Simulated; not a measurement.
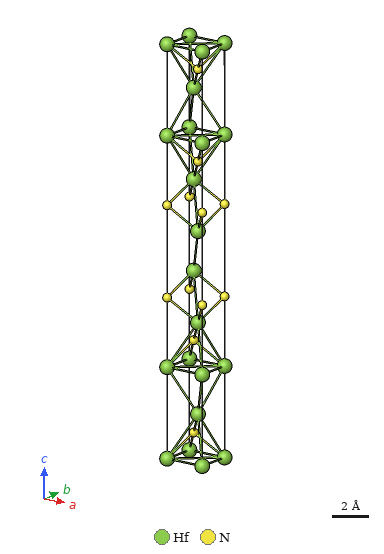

The crystal in a ball-and-stick representation, seen slightly off an axis. The lines enclose the conventional unit cell; boundary atoms appear with their images.

Hf3N2, space group R-3m (No. 166), a = 3.226 Å, b = 3.226 Å, c = 23.387 Å, α = 90.00°, β = 90.00°, γ = 120.00°. Provenance: a structure listed in the Materials Project. Earlier steps of the study may have refined or changed the cell and positions. It was the input of a calculation with the program.

This one geometry was computed with an electronic-structure code (DFT, plane waves, PAW) at three levels of theory: PBEsol, r2SCAN and PBE.

Question: Which level gives the highest pressure at this volume, and what does that say about its equilibrium volume?

Answer: Highest: PBE (0.0 GPa), which points to the largest equilibrium volume. Lowest, with the smallest volume: PBEsol (-6.9 GPa). Levels within 0.5 GPa of each other can't be told apart.

Question: How does the band gap change with the level of theory?

Answer: All levels give a metal.

Question: Collect the results in a table.

Answer:
| level | cutoff (eV) | k-mesh of the run's cell | gap (eV) | pressure (GPa) |
| --- | --- | --- | --- | --- |
| PBEsol | 420 | 12×12×12 | metal | -6.9 |
| r2SCAN | 500 | 12×12×12 | metal | -3.0 |
| PBE | 420 | 12×12×12 | metal | 0.0 |

Gaps are taken on the k-mesh, the band path or extra points of each run.

Wall time of the runs with 5 atoms in the input: PBEsol single point, 3.7 min; PBE single point, 3.8 min; r2SCAN single point, 6 min. They ran on one thread of Intel Xeon Platinum 8259CL (Skylake/Cascade Lake). Launch command: `dft run input.yaml --threads 1 --pin off --max-ram 2560MiB --backend cpu --events-out ev --progress --plain --runs-dir out`. This isn't a like-for-like benchmark. The hosts were shared, and the program was a development build.
